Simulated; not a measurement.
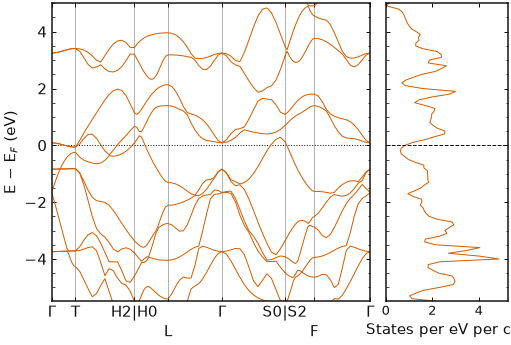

Band structure and density of states. Energies are counted from the Fermi level.

Which system does the plot belong to?
A. KCl, space group Fm-3m, 2 atoms in the cell; r2SCAN
B. MoS₂, space group R-3m, 3 atoms in the cell; PBEsol
C. PtS₂, space group P-3m1, 3 atoms in the cell; PBE

B. A metal: bands cross the Fermi level along this path. The last band that the electron count would fill rises to 0.34 eV above the Fermi level between H0 and L, leaving holes there, and the next band dips to 0.34 eV below it between T and H2, holding electrons: an overlap of 0.67 eV. At T the nearest levels lie 0.07 eV below and 3.41 eV above the Fermi level. A rhombohedral lattice: the path Γ–T–H2|H0–L–Γ–S0|S2–F–Γ runs through the special points of its Brillouin zone.

DFT PBEsol, scalar-relativistic, plane waves, PAW, no spin polarisation, 18×18×18 k mesh, 420 eV cutoff.

Run times: 3 timed runs behind this (inputs of 2 to 3 atoms) needed 16 s to 2 min of wall time each, on one thread of Arm Neoverse V1 or Intel Xeon at 2.5 GHz (Skylake/Cascade Lake). The hosts were shared, and the program was a development build.
